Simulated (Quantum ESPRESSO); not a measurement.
## Single-point calculation, with input and output: PtS2 (part 2 of 2)

PtS2 (P-3m1, 3 atoms in the cell); Kohn-Sham DFT of a periodic cell, PBE, SSSP 1.3 efficiency PBE, no spin polarisation (Quantum ESPRESSO 7.5); cutoff 748.31 eV, 9×9×5 k-mesh, fermi-dirac of 0.05 eV. The structure derives from an entry of the Crystallography Open Database. The volume is scaled by 1.02.

## The program's output, continued
```
   -43.4158 -43.4003 -43.2192  -3.1970  -2.6211   2.8635   4.2557   4.8514
     5.9374   6.8452   7.3130   7.6265   7.6991   9.2149  12.3508  12.4556
    15.5605  16.1322  18.7296  20.3334  20.6850

          k = 0.1111 0.1925 0.0000 (  2596 PWs)   bands (ev):

   -43.4018 -43.3970 -43.2209  -4.5281  -2.1327   3.8066   3.8952   4.1186
     5.9713   6.0327   7.6492   9.0860   9.1289  10.3085  12.0698  12.2504
    16.8000  16.9404  18.0141  19.7305  20.1245

          k = 0.1111 0.1925 0.1406 (  2594 PWs)   bands (ev):

   -43.4018 -43.3971 -43.2209  -4.4476  -2.2898   3.6535   3.8220   4.5618
     5.9294   6.0450   7.6660   9.0379   9.1945  10.1616  11.8856  12.4029
    16.6791  17.0575  18.2668  19.6303  19.6960

          k = 0.1111 0.1925 0.2813 (  2585 PWs)   bands (ev):

   -43.4018 -43.3970 -43.2209  -4.2922  -2.5627   3.5434   3.8250   5.0065
     5.9495   6.0165   7.6926   8.8915   9.2649  10.0792  11.6501  12.4610
    16.7769  17.1742  18.4326  19.2845  19.6400

          k = 0.1111 0.3208 0.0000 (  2595 PWs)   bands (ev):

   -43.4080 -43.3993 -43.2201  -3.9807  -2.3795   4.0626   4.1119   4.6469
     5.2144   5.9193   7.3092   8.4705   8.7065   9.9252  11.8401  12.4287
    16.2304  18.0265  18.7096  19.1056  20.1704

          k = 0.1111 0.3208 0.1406 (  2602 PWs)   bands (ev):

   -43.4080 -43.3993 -43.2201  -3.9202  -2.4523   3.7744   4.0362   4.8227
     5.3080   6.0009   7.3337   8.6572   8.8592  10.0768  11.4213  12.2752
    16.0520  17.8971  18.7839  18.8853  20.7754

          k = 0.1111 0.3208 0.2813 (  2596 PWs)   bands (ev):

   -43.4080 -43.3993 -43.2201  -3.7752  -2.6445   3.6202   4.0041   4.7593
     5.6589   6.0057   7.3974   8.8835   9.0190   9.6466  11.3847  12.2023
    16.1705  17.5513  18.8147  19.4679  20.5624

          k = 0.1111 0.4491 0.0000 (  2602 PWs)   bands (ev):

   -43.4135 -43.4013 -43.2193  -3.3617  -2.6154   3.5150   4.2528   5.0970
     5.4692   6.1470   7.2366   7.7131   8.0386   9.2044  11.8861  12.6038
    15.9370  18.0231  18.1952  19.4977  20.2102

          k = 0.1111 0.4491 0.1406 (  2605 PWs)   bands (ev):

   -43.4135 -43.4013 -43.2193  -3.3608  -2.5855   3.3547   4.1622   4.8224
     5.7882   6.2227   7.2572   7.8952   8.0171   9.5631  11.5388  12.5211
    15.8856  17.2913  18.6021  20.0694  20.5499

          k = 0.1111 0.4491 0.2813 (  2601 PWs)   bands (ev):

   -43.4135 -43.4013 -43.2193  -3.2703  -2.6663   3.2476   4.1013   4.7305
     5.9874   6.1780   7.2985   7.8728   8.2088   9.4300  11.9756  12.3297
    15.9356  16.8767  18.9522  19.8364  21.0379

          k = 0.1111 0.5774 0.0000 (  2618 PWs)   bands (ev):

   -43.4156 -43.4020 -43.2191  -2.9786  -2.8018   3.1133   4.2973   5.2696
     6.0648   6.2538   7.1979   7.2402   7.7903   8.7224  11.9738  12.5920
    15.9406  17.6555  18.0454  19.7265  20.9935

          k = 0.1111 0.5774 0.1406 (  2600 PWs)   bands (ev):

   -43.4156 -43.4020 -43.2190  -3.0163  -2.7401   3.0469   4.2563   5.2481
     5.8732   6.3967   7.1698   7.2243   7.9621   8.8184  12.1103  12.6008
    15.8277  17.1923  18.6054  19.9898  20.4340

          k = 0.1111 0.5774 0.2813 (  2610 PWs)   bands (ev):

   -43.4156 -43.4021 -43.2190  -3.0534  -2.6633   2.9349   4.1944   5.3055
     5.5773   6.5513   7.1653   7.1766   8.2410   8.9015  12.2463  12.7660
    15.8384  16.6853  18.7474  19.7352  20.7148

          k = 0.2222 0.3849 0.0000 (  2586 PWs)   bands (ev):

   -43.4115 -43.4027 -43.2194  -3.4352  -2.5718   3.9269   4.3380   4.5745
     5.4013   5.7871   7.2479   7.8826   8.2277   9.8849  11.4790  12.2735
    16.2185  18.3606  18.4529  19.5665  19.9470

          k = 0.2222 0.3849 0.1406 (  2599 PWs)   bands (ev):

   -43.4115 -43.4027 -43.2194  -3.3779  -2.6265   3.8615   4.1054   4.6857
     5.4987   5.8652   7.2653   7.9103   8.3766   9.5705  11.6207  12.3690
    16.5154  17.8722  18.5180  19.5410  19.9163

          k = 0.2222 0.3849 0.2813 (  2603 PWs)   bands (ev):

   -43.4115 -43.4027 -43.2194  -3.2589  -2.7418   3.7592   3.8737   4.7989
     5.5571   6.0007   7.2921   8.0859   8.4622   9.1889  11.9064  12.3799
    16.8377  17.4485  18.7532  19.7960  19.8916

          k = 0.2222 0.5132 0.0000 (  2611 PWs)   bands (ev):

   -43.4132 -43.4055 -43.2189  -2.9676  -2.7312   3.5039   4.2287   4.7201
     5.7366   5.9536   7.0646   7.6019   8.2488   9.3517  11.5279  11.8785
    16.0564  18.1551  19.0366  19.7280  20.4312

          k = 0.2222 0.5132 0.1406 (  2598 PWs)   bands (ev):

   -43.4132 -43.4055 -43.2189  -2.9795  -2.7008   3.4640   4.1241   4.7443
     5.8143   5.9696   7.0746   7.5229   8.2081   9.3014  11.5641  12.2448
    16.3997  18.0431  18.5279  19.9096  20.3438

          k = 0.2222 0.5132 0.2813 (  2605 PWs)   bands (ev):

   -43.4132 -43.4055 -43.2189  -2.9417  -2.7170   3.4138   4.0340   4.7991
     5.8118   6.0348   7.0831   7.3490   8.2829   8.9587  12.1742  12.5967
    16.7666  17.6340  18.5910  19.5479  20.6094

          k = 0.3333 0.5774 0.0000 (  2616 PWs)   bands (ev):

   -43.4101 -43.4101 -43.2188  -2.7849  -2.7849   3.6946   4.2071   4.2071
     5.9154   5.9154   6.8297   7.7593   8.9344   8.9344  11.4140  11.4140
    16.0363  18.3895  19.6376  19.6376  20.9544

          k = 0.3333 0.5774 0.1406 (  2595 PWs)   bands (ev):

   -43.4101 -43.4101 -43.2187  -2.7794  -2.7794   3.7925   4.1311   4.1311
     5.9806   5.9806   6.8387   7.5013   8.7823   8.7823  11.8027  11.8027
    16.4988  18.3794  19.3584  19.3584  20.8580

          k = 0.3333 0.5774 0.2813 (  2610 PWs)   bands (ev):

   -43.4101 -43.4101 -43.2188  -2.7703  -2.7703   3.9740   4.0183   4.0183
     6.0770   6.0770   6.8747   7.0616   8.5862   8.5862  12.4494  12.4494
    17.3346  18.3375  18.6300  18.6300  20.9331

          k = 0.0000 0.1283-0.1406 (  2577 PWs)   bands (ev):

   -43.3976 -43.3957 -43.2215  -4.7526  -2.1678   3.5561   3.6472   4.2319
     6.2888   6.3752   8.1910   9.0380   9.1700  10.1969  12.1244  12.9757
    16.0807  17.0445  18.0263  18.4152  20.4468

          k = 0.0000 0.1283-0.2813 (  2581 PWs)   bands (ev):

   -43.3976 -43.3957 -43.2215  -4.5950  -2.4978   3.5204   3.6525   4.8550
     6.2597   6.3618   8.2175   8.4581   9.1508  10.1125  12.2908  13.0294
    16.3877  17.3559  18.1706  18.3840  19.6114

          k = 0.0000 0.2566-0.1406 (  2594 PWs)   bands (ev):

   -43.4039 -43.3973 -43.2207  -4.2955  -2.3675   3.7953   3.9329   4.5915
     5.6390   6.1572   7.6124   8.9879   9.0000   9.4753  12.0189  12.8295
    16.4376  17.7860  18.1542  19.2740  20.0766

          k = 0.0000 0.2566-0.2813 (  2589 PWs)   bands (ev):

   -43.4039 -43.3973 -43.2207  -4.1442  -2.6066   3.5935   3.9237   4.9363
     5.7235   6.1532   7.6409   8.9469   9.0926   9.6398  11.7032  12.6203
    16.3050  17.7499  18.2610  19.5620  19.9487

          k = 0.0000 0.3849-0.1406 (  2601 PWs)   bands (ev):

   -43.4111 -43.3991 -43.2198  -3.6523  -2.6104   3.7822   4.2155   4.7436
     5.4779   6.2063   7.3749   8.3028   8.4304   8.6525  12.5517  12.8535
    15.6200  17.5924  19.2413  19.4577  19.6873

          k = 0.0000 0.3849-0.2813 (  2582 PWs)   bands (ev):

   -43.4111 -43.3991 -43.2198  -3.5335  -2.7313   3.5483   4.1787   4.5288
     5.8462   6.2389   7.4777   8.2415   8.5618   9.1202  12.2078  12.4890
    15.6515  17.1403  18.9083  20.1165  20.4414

          k = 0.0000 0.5132-0.1406 (  2602 PWs)   bands (ev):

   -43.4158 -43.4003 -43.2192  -3.0964  -2.7892   3.0773   4.3229   5.4470
     5.5334   6.7286   7.2107   7.6073   7.9044   8.1407  12.6156  12.9163
    15.3954  16.8990  19.1391  19.2098  20.5177

          k = 0.0000 0.5132-0.2813 (  2584 PWs)   bands (ev):

   -43.4158 -43.4003 -43.2192  -3.1258  -2.7143   2.9238   4.2690   5.0671
     5.6861   6.7989   7.2642   7.7107   7.7588   8.8812  12.5158  12.7143
    15.4100  16.4657  18.4310  20.4013  20.4879

          k =-0.1111 0.3208-0.1406 (  2602 PWs)   bands (ev):

   -43.4080 -43.3993 -43.2201  -3.8958  -2.5035   3.9516   4.0856   4.6832
     5.5278   5.8297   7.3698   8.5035   8.7959   9.4250  12.2085  12.3526
    16.4926  17.7493  18.4121  19.5780  19.9719

          k =-0.1111 0.3208-0.2813 (  2596 PWs)   bands (ev):

   -43.4080 -43.3993 -43.2201  -3.7543  -2.6815   3.6961   4.0222   4.7690
     5.7628   5.8806   7.4282   8.7610   9.1103   9.1690  11.6994  12.3594
    16.5103  17.4539  18.8953  19.5169  20.1700

          k =-0.1111 0.4491-0.1406 (  2605 PWs)   bands (ev):

   -43.4135 -43.4013 -43.2193  -3.2667  -2.7195   3.4950   4.2608   5.0282
     5.5766   6.0924   7.2705   7.6282   8.3178   8.8075  12.3727  12.5761
    15.8832  17.6172  18.9373  19.2163  20.2561

          k =-0.1111 0.4491-0.2813 (  2601 PWs)   bands (ev):

   -43.4135 -43.4013 -43.2193  -3.1914  -2.7703   3.3305   4.1561   4.8267
     5.8762   6.1023   7.3087   7.6946   8.5101   8.9215  12.1524  12.6533
    15.9661  17.0769  18.8631  19.9922  20.3133

          k =-0.2222 0.5132-0.1406 (  2598 PWs)   bands (ev):

   -43.4132 -43.4055 -43.2189  -2.9062  -2.7826   3.4884   4.2015   4.7088
     5.7359   6.0022   7.0635   7.4433   8.4014   9.0439  11.7801  12.2124
    16.3555  18.1262  18.8789  19.3849  20.6259

          k =-0.2222 0.5132-0.2813 (  2605 PWs)   bands (ev):

   -43.4132 -43.4055 -43.2189  -2.8854  -2.7786   3.4263   4.0742   4.7996
     5.7421   6.0571   7.0745   7.3002   8.5072   8.7386  12.1548  12.7009
    16.7691  17.5801  19.0236  19.2471  20.2499

     the Fermi energy is    10.8604 ev

!    total energy              =    -258.96444161 Ry
     estimated scf accuracy    <          5.5E-10 Ry
     smearing contrib. (-TS)   =      -0.00000039 Ry
     internal energy E=F+TS    =    -258.96444121 Ry

     The total energy is F=E-TS. E is the sum of the following terms:
     one-electron contribution =     -99.85140885 Ry
     hartree contribution      =      64.61059732 Ry
     xc contribution           =     -73.83741473 Ry
     ewald contribution        =    -149.88621496 Ry

     convergence has been achieved in  10 iterations

     negative rho (up, down):  1.727E-01 0.000E+00

     Forces acting on atoms (cartesian axes, Ry/au):

     atom    1 type  1   force =     0.00000000    0.00000000    0.00000000
     atom    2 type  2   force =     0.00000000   -0.00000000   -0.03683944
     atom    3 type  2   force =    -0.00000000    0.00000000    0.03683944

     Total force =     0.052099     Total SCF correction =     0.000026

     Computing stress (Cartesian axis) and pressure

     negative rho (up, down):  1.727E-01 0.000E+00
          total   stress  (Ry/bohr**3)                   (kbar)     P=       80.23
   0.00054941   0.00000000   0.00000000           80.82        0.00        0.00
   0.00000000   0.00054941   0.00000000            0.00       80.82        0.00
   0.00000000   0.00000000   0.00053728            0.00        0.00       79.04

=------------------------------------------------------------------------------=
   JOB DONE.
=------------------------------------------------------------------------------=
```

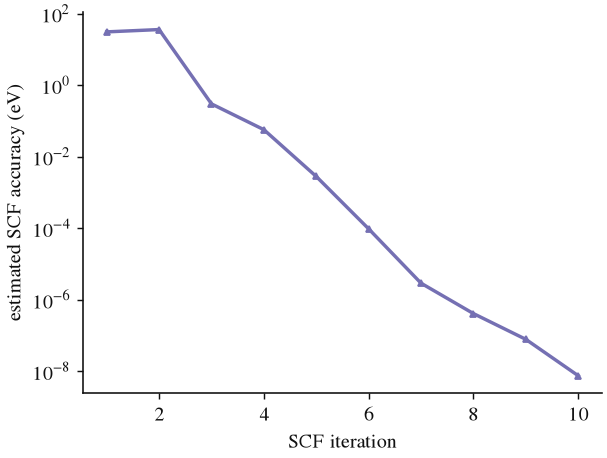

Figure 1. Convergence of the self-consistent field: estimated SCF accuracy against the iteration. The field takes 10 iterations in all.

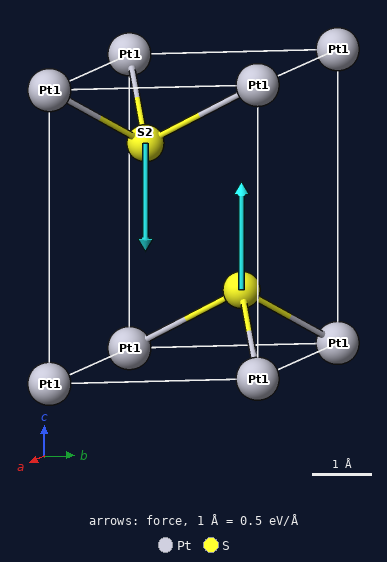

Figure 2. Forces on the atoms as teal arrows (ball-and-stick view of the cell of the calculation, seen slightly off an axis; atoms are numbered from 1 in the order of the input). The largest act on S2, S3 (0.95 eV/Å). The geometry is not a stationary point of this energy.

This output came from the following input.

## Input file
```
&CONTROL
  calculation = 'scf'
  prefix = 'pwscf'
  outdir = './tmp'
  pseudo_dir = './pseudo'
  tprnfor = .true.
  tstress = .true.
  disk_io = 'nowf'
/
&SYSTEM
  ibrav = 0
  nat = 3
  ntyp = 2
  ecutwfc = 55
  ecutrho = 440
  nbnd = 21
  occupations = 'smearing'
  smearing = 'fd'
  degauss = 0.00367493
/
&ELECTRONS
  conv_thr = 6d-10
  electron_maxstep = 120
  mixing_beta = 0.5
/
ATOMIC_SPECIES
Pt   195.0840 pt_pbe_v1.4.uspp.F.UPF
S     32.0600 s_pbe_v1.4.uspp.F.UPF
CELL_PARAMETERS angstrom
   3.5666655845    0.0000000000    0.0000000000
  -1.7833327923    3.0888230030    0.0000000000
   0.0000000000    0.0000000000    5.0721705089
ATOMIC_POSITIONS crystal
Pt     0.0000000000    0.0000000000    0.0000000000
S      0.6666666667    0.3333333333    0.7730000000
S      0.3333333333    0.6666666667    0.2270000000
K_POINTS automatic
9 9 5 0 0 0
```

Run as:
```bash
OMP_NUM_THREADS=1 pw.x -in pw.in > pw.out
```

## Results in brief

- outcome: converged
- space group (tolerance 0.01 Å): P-3m1 (164)
- electrons treated: 28
- free energy: −3523.3907 eV
- Fermi energy: 10.860 eV
- gap on the k-point mesh: 1.00 eV
- pressure: 8.02 GPa
- largest force (length of the vector): 0.947 eV/Å
- hardware: 1 thread of Arm Neoverse V2, 24 GiB of memory available, shared host
- wall time: 40 s
- peak memory: 0.27 GiB

## Notes

Notes on the run: negative rho. Spin–orbit coupling is left out, which matters for Pt. The cell is under a pressure of 8.0 GPa at this level, so it is not at its equilibrium volume.
